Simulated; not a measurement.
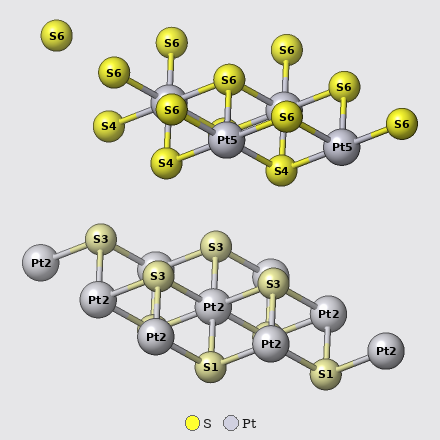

Two computed energy maps of cells of PtS₂. The picture above is the structure of the first map (first grid point; the lower layer is drawn fainter).

Map 1

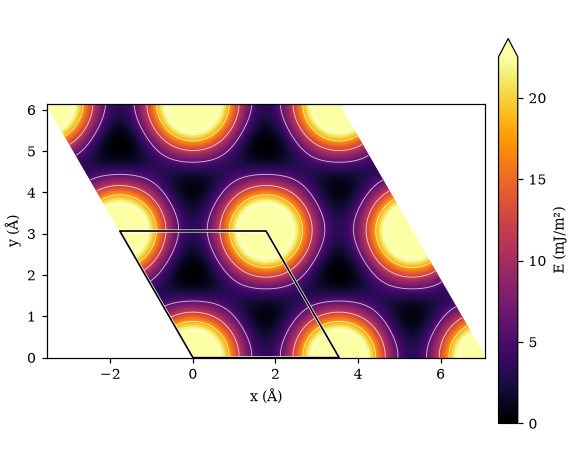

A bilayer of two PtS₂ sheets (1T type) (6 atoms in the cell). The upper layer of a bilayer is slid over the lower one; relaxed at each slide: nothing; the origin of the map has S4 above S3; the distance between the facing planes is held at 3.69 Å. Places are given modulo a cell vector. The map is drawn in real space over the plane of the slide. The grid has 6 × 6 points; 10 points were computed and 26 follow by symmetry. Energies are in mJ/m², from the lowest grid point. At a held distance the lowest stacking need not be the one that binds best once the distance relaxes. This map comes from DFT PBE+D3(BJ), scalar-relativistic, plane waves, PAW. Settings: cutoff 420 eV, k-mesh 9×9×1, gaussian smearing 0.05 eV, no spin polarisation.

In the figure: a smooth colour map with a few white contour lines, the outline of one cell of the 2 × 2 shown, one colour for all values above the top of the scale. Between grid points the surface is interpolated.

Map 2

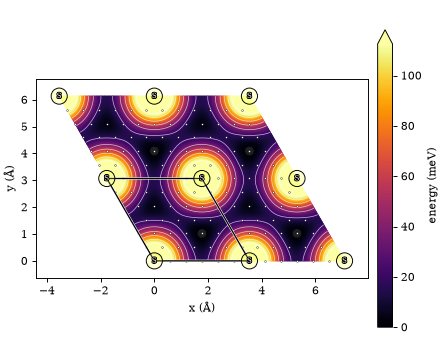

N₂ on a two-dimensional sheet of PtS₂ (1T type) (3 atoms of substrate and one adsorbate in a 1 × 1 cell). 
- N2 is moved over the surface cell at a fixed height above a rigid substrate; the origin of the map has the adsorbate above S3; the height is held at 2.90 Å.
- Places are given modulo a cell vector. The map is drawn in real space over the plane of the surface.
- The scan uses a 6 × 6 grid; 10 points were computed and 26 follow by symmetry.
- All energies are given in meV relative to the lowest grid point.
- With one adsorbate in each 1 × 1 cell, its nearest image is 3.5 Å away, so neighbouring adsorbates interact. At a fixed height the lowest place need not be the adsorption site.
- Computed with DFT PBE+D3(BJ), scalar-relativistic, plane waves, PAW. Settings: cutoff 420 eV, k-mesh 9×9×1, gaussian smearing 0.05 eV, no spin polarisation.

The picture shows a smooth colour map with a few white contour lines, dots at the grid points, labelled circles for the atoms of the top layer and small ones for the second layer, the outline of one cell of the 2 × 2 shown, one colour for all values above the top of the scale. Between grid points the surface is interpolated.

> What does each map show?

Map 1: The lowest grid point is at (2/6, 4/6) of the cell vectors. A higher local minimum lies near (4/6, 2/6) of the cell vectors (0.7 mJ/m² above the lowest at that grid point). The highest grid point, (0/6, 0/6) of the cell vectors, lies 33.5 mJ/m² above the lowest. On the interpolated surface the easiest way out of the lowest well to the well at (4/6, 2/6) of the cell vectors passes a barrier of about 3.4 mJ/m². Facing atoms of the upper layer at the lowest point: S above S of a deeper plane, the Pt behind them above Pt; at the highest: S above S, the Pt behind them above S.
Map 2: The lowest grid point is at a threefold hollow over a second-layer Pt atom, (4/6, 2/6) of the cell vectors. A higher local minimum lies near a threefold hollow over a third-layer S atom, (2/6, 4/6) of the cell vectors (4.2 meV above the lowest at that grid point). The highest grid point, the top site over a surface S atom, (0/6, 0/6) of the cell vectors, lies 177 meV above the lowest. On the interpolated surface the easiest way out of the lowest well to the well at a threefold hollow over a third-layer S atom, (2/6, 4/6) of the cell vectors passes a barrier of about 15 meV.

PAW datasets: the set soft_1.

Time and hardware: of two timed runs behind this (inputs of 5 to 6 atoms), the shorter needed 3.2 min of wall time and the longer 8.3 min, on one thread of Arm Neoverse N1 or Arm Neoverse V2. Launch command: `dft run input.yaml --threads 1 --pin off --max-ram 3072MiB --backend cpu --events-out ev --progress --plain --runs-dir out`. The hosts were shared with other jobs. The program was a development build.
